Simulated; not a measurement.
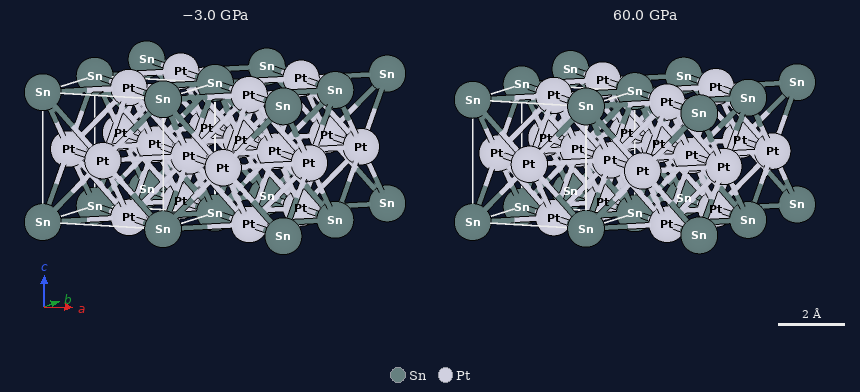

Solid SnPt3 (set up in Pm-3m), relaxed (cell and atoms) at several target pressures. The picture shows the first and the last member. A ball-and-stick model of the cell of the calculation, repeated 2 × 2 × 1 with one cell outlined, seen slightly off an axis.

Computed with an electronic-structure code: DFT PBEsol, scalar-relativistic, plane waves, PAW. Settings: plane-wave cutoff 420 eV; k-point mesh 10 × 10 × 10 at −3.0 to 30.0, 12 × 12 × 12 at 60.0 GPa; occupations gaussian; smearing width 0.1 eV; no spin polarisation; cell and atoms relaxed; force threshold 0.008 eV/Å.

```
pressure (GPa)  volume (Å³/atom)  a (Å)
          −3.0            16.294  4.024
           0.0            16.077  4.006
           3.0            15.874  3.989
           8.0            15.569  3.964
          15.0                 ?      ?
          30.0            14.545  3.875
          60.0            13.593  3.788
```

### Estimate the missing row from the others, and compare with the calculation.

Murnaghan's form V = V₀(1 + B′P/B₀)^(−1/B′), with V₀ = 16.077 Å³ from the row at zero pressure, fits the other rows with B₀ = 232 GPa and B′ = 4.84 (largest miss 0.004 Å³). At 15.0 GPa it gives 16.077 × (1 + 4.84 × 15.0/232)^(−1/4.84) = 15.198 Å³ per atom. The calculation gives 15.197 Å³/atom (a = 3.932 Å). The estimate is 0.001 Å³/atom too high. From the first member to the last: Pt–Sn 2.846 → 2.679 Å, Pt–Pt 2.846 → 2.679 Å.

The whole series:

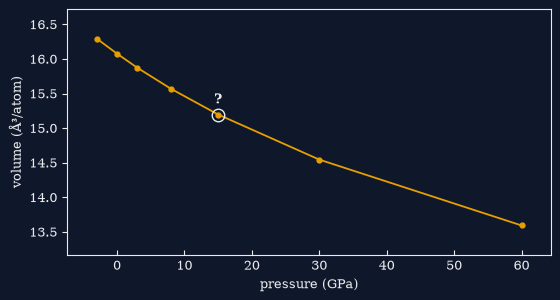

Whether another phase lies lower wasn't checked.

Timing: 7 of the runs behind this (inputs of 4 atoms) took 29 to 69 s of wall time each (median 38 s), on one thread of Arm Neoverse V2 or Intel Xeon at 2.5 GHz (Skylake/Cascade Lake). Among them: PBEsol cell relaxation, 69 s. Launch command: `dft run input.yaml --threads 1 --pin off --max-ram 2560MiB --backend cpu --events-out ev --progress --plain --runs-dir out`. The hosts were shared with other jobs. The program was a development build.
